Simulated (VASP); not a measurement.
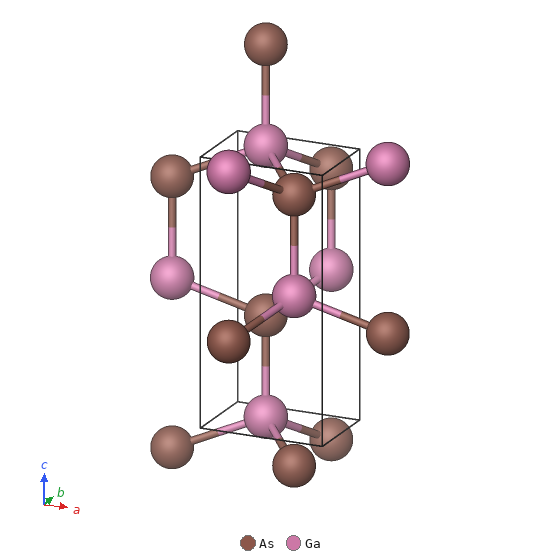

GaAs (space group P6_3mc, No. 186). Coordinates: coordinates from a relaxation with VASP, VASP Kohn-Sham DFT of a periodic cell, rev-vdW-DF2, VASP PAW PBE potentials, recommended.

Bonds are taken as As–Ga below 2.8 Å. The graph is simplified in the usual way: terminal and isolated atoms are pruned, two-connected atoms become edges.

What kind of net remains, and which atoms are its nodes?

Answer. A uninodal 4-connected, three-periodic net: As and Ga are 4-connected nodes.

Which named net is it?

Answer. It is the lon net, known from lonsdaleite, wurtzite and tridymite.

Is the net interpenetrated?

Answer. It is a single net, without interpenetration.

Give the first five terms of the coordination sequence (nodes one, two, three … edges away).

Answer. As and Ga: 4, 12, 25, 44, 67.

How many nodes does the smallest cycle have?

Answer. Six.

The simplified net, drawn on the atoms' positions. Nodes are coloured by element. Short stubs are edges that leave the cut-out.

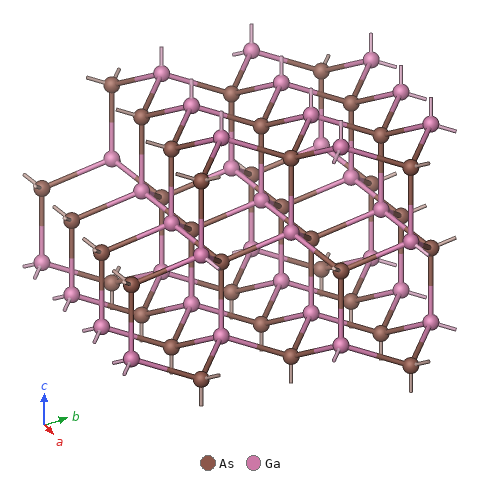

Run time: the rev-vdW-DF2 cell relaxation behind this (4 atoms in its input) took 4.8 min on one MPI rank of Intel Xeon Platinum 8559C (Emerald Rapids). Launch command: `mpirun -np 1 vasp_std > vasp.out`. The host was shared with other jobs, which can slow a run.
